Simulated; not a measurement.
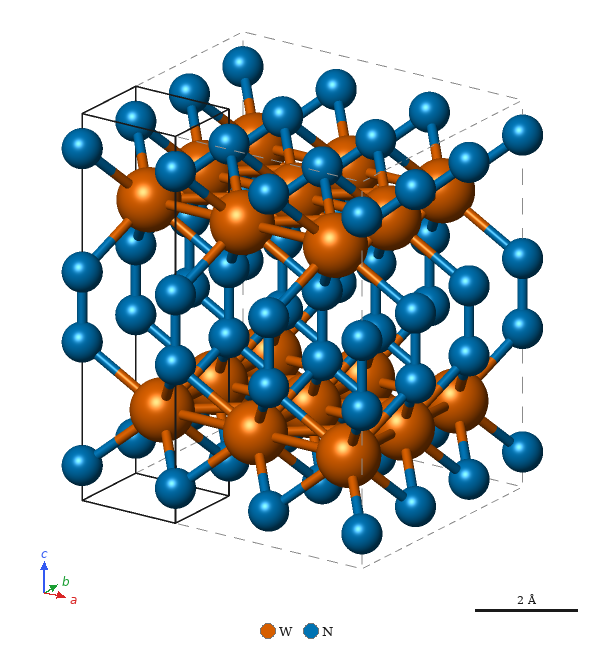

Structure drawing (ball-and-stick), viewed slightly off an axis. Shown are 3×3×1 repeats of the conventional unit cell, one of them outlined in solid lines.

WN2, space group P6_3/mmc (No. 194), a = 2.92 Å, b = 2.92 Å, c = 7.76 Å, α = 90.00°, β = 90.00°, γ = 120.00°.

Theory: DFT PBE, scalar-relativistic, plane waves, PAW. Numerical settings: wavefunction cutoff 420 eV, k-point mesh 12×12×4, Gaussian smearing of 0.02 eV, no spin polarisation.

> How large a gap does the method give, if there is one?

A semiconductor at this level, with a gap of 1.30 eV on the k-mesh (the true edges may lie between mesh points, so the gap can be somewhat smaller).

> What pressure does the calculation give for this cell?

The computed pressure is 3.4 GPa (compressed: it would expand). The stress isn't hydrostatic: its largest component is 4.1 GPa.

Starting structure: a structure listed in the Materials Project. Earlier steps of the study may have refined or changed the cell and positions. It went into a calculation with the program.

Cost: the PBE single point behind this (6 atoms in its input) needed 7.2 s on one thread of Intel Xeon Platinum 8259CL (Skylake/Cascade Lake), with a peak memory of 0.42 GiB. Command: `dft run input.yaml --threads 1 --pin off --max-ram 2560MiB --backend cpu --events-out ev --progress --plain --runs-dir out`. The host was shared, and the program was a development build.
